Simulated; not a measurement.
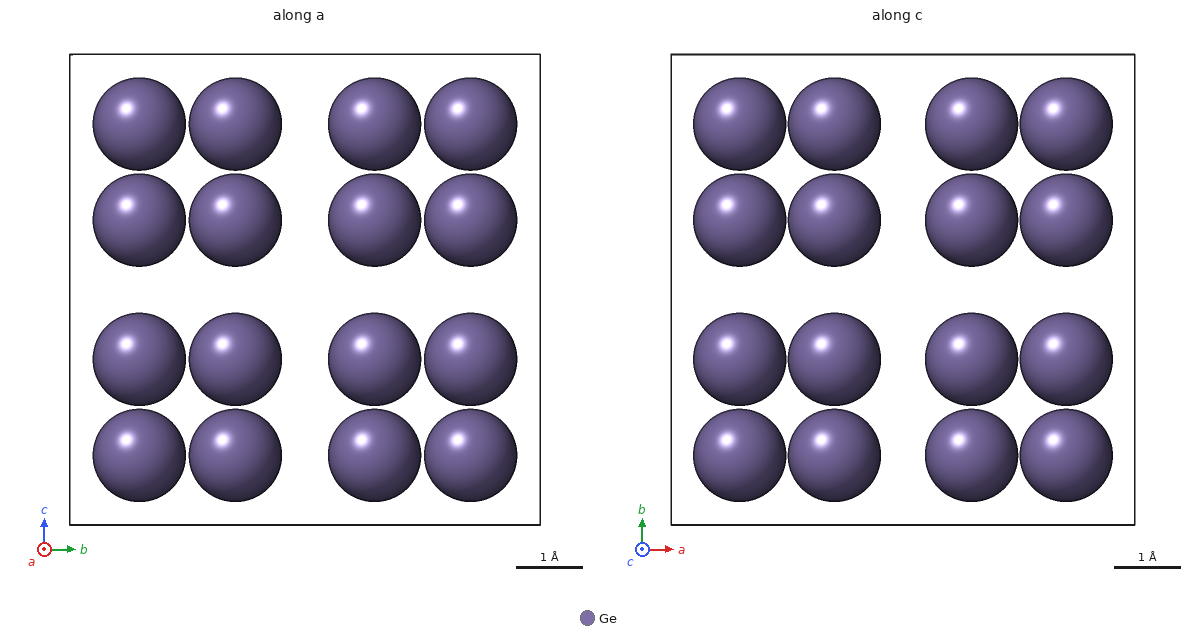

We look at a spheres-only model of the crystal along the a axis and along the c axis. The conventional unit cell is outlined; an atom on or near a face, edge or corner is repeated at each equivalent position.

Ge, space group Ibca (No. 73), a = 7.04 Å, b = 7.15 Å, c = 7.15 Å, α = 90.00°, β = 90.00°, γ = 90.00°.

The numbers come from DFT PBEsol, scalar-relativistic, plane waves, PAW, using wavefunction cutoff 420 eV, k-points about 0.16 Å⁻¹ apart, Gaussian smearing of 0.15 eV, no spin polarisation.

Question: Metal or not?

Answer: No gap: in this calculation bands cross the Fermi level.

Question: State the hydrostatic pressure.

Answer: The computed pressure is -4.4 GPa (stretched: it would shrink).

The structure was taken from a structure listed in the Materials Project. The cell was then strained or its atoms displaced on purpose. It was run through an electronic-structure code as a DFT input.

At this level of theory the run's own cell isn't at rest (stretched, at -4 GPa), so its distances can differ from those at equilibrium, the more so the softer the solid.

Timing: the PBEsol single point behind this (8 atoms in its input) needed 9.7 s (wall time) on 2 threads of AMD EPYC 9R45 (Zen 5), with a peak memory of 1.1 GiB. Command: `dft run input.yaml --threads 2 --pin off --max-ram 5120MiB --backend cpu --events-out ev --progress --plain --runs-dir out`. The host was shared, and the program was a development build.
